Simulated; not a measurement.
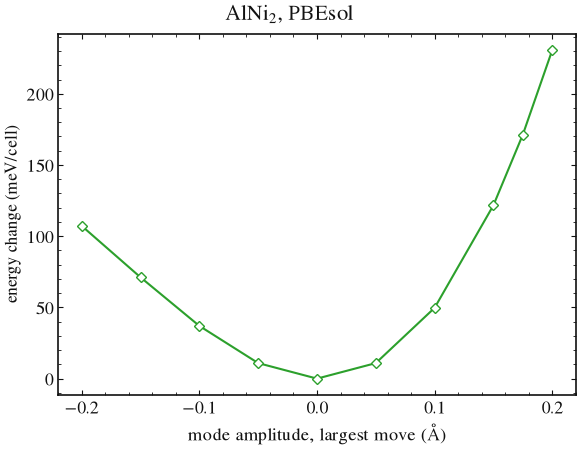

Plotted: energy change against mode amplitude for AlNi₂, space group P-3m1 (No. 164).

Starting cell:
```xyz
6
Lattice="3.9749 0.0000 0.0000 -1.9874 3.4424 0.0000 0.0000 0.0000 4.9060" Properties=species:S:1:pos:R:3 pbc="T T T"
Al    0.0000    2.2949    0.9448
Al    1.9874    1.1475    3.9612
Ni    0.0000    2.2949    3.3731
Ni    1.9874    1.1475    1.5330
Ni    0.0000    0.0000    2.4530
Ni    0.0000    0.0000    0.0000
```

Displacement pattern for amplitude 1 (x, y, z for each atom, in the order of the cell):
| atom | x | y | z |
| --- | --- | --- | --- |
| Al1 | 0.00 | 0.00 | −0.72 |
| Al2 | 0.00 | 0.00 | 0.72 |
| Ni3 | 0.00 | 0.00 | −1.00 |
| Ni4 | 0.00 | 0.00 | 1.00 |
| Ni5 | 0.00 | 0.00 | 0.00 |
| Ni6 | 0.00 | 0.00 | 0.00 |

Method: a normal mode of the cell frozen into a crystal at growing amplitude, by plane-wave density functional theory with PAW datasets, free energies less that of the undisturbed cell, pressure positive in compression; scalar-relativistic. Level: PBEsol, no spin polarisation.

- wave cutoff: 420 eV
- k mesh: 12×12×10
- occupations: Gaussian
- smearing width: 0.15 eV
- k shift: (0, 0, 0) (mesh steps)
- start: relaxed

From this curve and the settings, what does the calculation give for the force along the mode and pressure at the same points?

The force along the mode goes from 0.71 eV/Å at mode amplitude −0.200 Å to −2.57 eV/Å at 0.200 Å, not monotonically, with a high of 0.72 eV/Å at −0.150 Å, and changes sign near 0.002 Å. The pressure goes from 1.131 GPa at mode amplitude −0.200 Å to 0.920 GPa at 0.200 Å, not monotonically, with a low of −0.042 GPa at 0.050 Å.

| mode amplitude, largest move (Å) | force along the mode (eV/Å) | pressure (GPa) |
| --- | --- | --- |
| −0.200 | 0.71 | 1.131 |
| −0.150 | 0.72 | 0.821 |
| −0.100 | 0.62 | 0.507 |
| −0.050 | 0.39 | 0.228 |
| 0.000 | 0.02 | 0.030 |
| 0.050 | −0.48 | −0.042 |
| 0.100 | −1.09 | 0.056 |
| 0.150 | −1.80 | 0.366 |
| 0.175 | −2.18 | 0.611 |
| 0.200 | −2.57 | 0.920 |

Limits of the calculation: no spin polarisation, a magnetic state may lie lower.

Timing: 10 of the runs behind this (PBEsol single point; inputs of 6 atoms) took 23 to 40 s of wall time each (median 27 s), on 1 to 2 threads of Arm Neoverse V2 or Intel Xeon at 2.5 GHz (Skylake/Cascade Lake). Launch command of the longest: `dft run input.yaml --threads 2 --pin off --max-ram 5120MiB --backend cpu --events-out ev --progress --plain --runs-dir out`. The hosts were shared, so the times are rough. The program was a development build.
